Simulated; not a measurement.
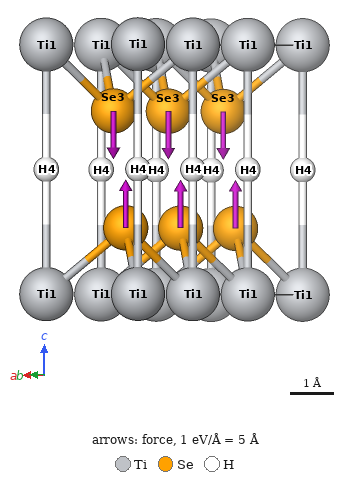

Starting geometry of solid TiHSe$_{2}$ (set up in P-3m1) (coarse preliminary run) with the computed forces as purple arrows. The picture is a ball-and-stick view of the cell of the calculation, repeated 1 × 3 × 1 with one cell outlined, seen from a free direction.

Case: 1 H put on empty site 1 of 1 host cells, relaxed.

Level of theory: DFT PBE+D3(BJ), scalar-relativistic, plane waves, PAW.

Input file:
```yaml
crystal:
  lattice:
    - [3.4793779238, 0.0, 0.0]
    - [-1.7396889619, 3.0132296714, 0.0]
    - [0.0, 0.0, 5.8621400682]
  atoms:
    - { symbol: Ti, position: [0.0, 0.0, 0.0], spin: 0.14 }
    - { symbol: Se, position: [0.3333333333, 0.6666666667, 0.2653315135] }
    - { symbol: Se, position: [0.6666666667, 0.3333333333, 0.7346684865] }
    - { symbol: H, position: [0.0, 0.0, 0.5], spin: 0.3 }
basis:
  ecutwfc: 420
kpoints:
  mp_grid: { grid: [6, 6, 4] }
hamiltonian:
  xc: pbe
  dispersion: d3bj
scf:
  occupations: { method: gaussian, width: 0.1 }
output:
  forces: true
  stress: true
  eigenvalues: true
  populations: true
magnetization:
  spin_polarized: true
relax:
  adjacent_minimum: "off"
  f_tol: 0.0325
  max_steps: 70
  cell: { stress_tol: 0.24 }
```

Run as
```bash
dft run input.yaml --threads 2 --pin off --max-ram 5120MiB --backend cpu --events-out ev --progress --plain --runs-dir out
```

Q: What follows when this structure is relaxed?

A: It isn't relaxed: the largest force vector, on Se atoms, is 0.23 eV/Å. The atoms end up moving mostly along the starting forces (cosine between the two patterns 1.00). The largest moves relative to the cell, 0.066 Å, are those of Se2 and Se3. Se2 goes along +c. Ti and H stay in place. The drawn cell changes as follows: a = b 3.479 → 3.602 Å (+3.5 %), c 5.862 → 5.380 Å (−8.2 %); the volume changes by −1.7 %. Among the contacts that change: Ti1–H4 2.931 → 2.690 Å, Ti1–Se2 2.541 → 2.560 Å. Bond angles that change, for instance: Se2–Ti1–Se2 86.4° → 89.4°, Se2–Ti1–Se3 93.6° → 90.6°, Ti1–Se2–Ti1 86.4° → 89.4°. The space group stays P-3m1 (No. 164). Over 4 accepted moves (5 points after the start) the energy falls by 0.107 eV per cell of the calculation. The largest force component goes from 0.23 to 0.014 eV/Å. Pressure: 1.42 GPa at the start and 0.02 GPa at the end. The SCF was repeated once at an unchanged geometry on a basis and grid sized afresh for the cell, which shifted the energy by less than 0.05 meV per cell of the calculation at most. The program noted that the starting moments weren't kept. Cost: 24 s on 2 threads of Intel(R) Xeon(R) Platinum 8259CL CPU @ 2.50GHz (Skylake/Cascade Lake), on a shared host, peak memory 0.52 GiB.
